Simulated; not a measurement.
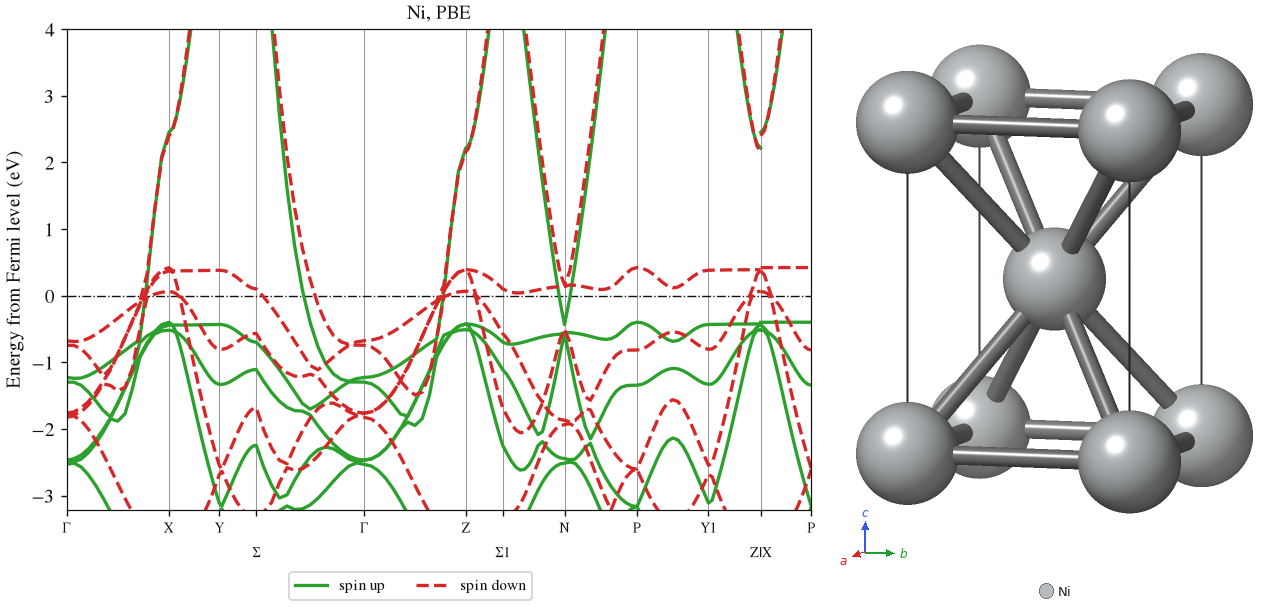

Band structure, beside the structure. Energies are counted from the Fermi level.

Calculation on Ni, space group I4/mmm, 1 atom in the primitive cell; a = 2.457 Å, c = 3.510 Å (tetragonal axes).

Computed with an electronic-structure code: PBE, built-in PAW, collinear spin, ferromagnetic start, no spin-orbit coupling, 11×11×11 k mesh, 420 eV cutoff, Fermi-Dirac smearing of 0.05 eV.

Question: Is there a gap at the Fermi level?

Answer: A metal: bands cross the Fermi level along this path.

The run ends ferromagnetic, with 0.58 μB a cell. The k mesh is thin for a metal, so its Fermi level is uncertain. The cell is under a strain of +1 % (uniaxial). The cell is at 5 GPa in this functional. In reduced coordinates of the cell that was run, X is (0, 0.5, 0.5), Y is (−0.245, 0.5, 0.255), Σ is (−0.373, 0.373, 0), Z is (0.5, 0.5, 0), Σ1 is (0.373, 0.627, 0), N is (0, 0.5, 0), P is (0.25, 0.75, 0.5) and Y1 is (0.5, 0.755, 0.255).

Cost: the PBE band structure behind this took 2.1 s on 2 threads of Intel Xeon 6975P-C (Granite Rapids), with a peak memory of 0.35 GiB. The host was shared, and the program was a development build.
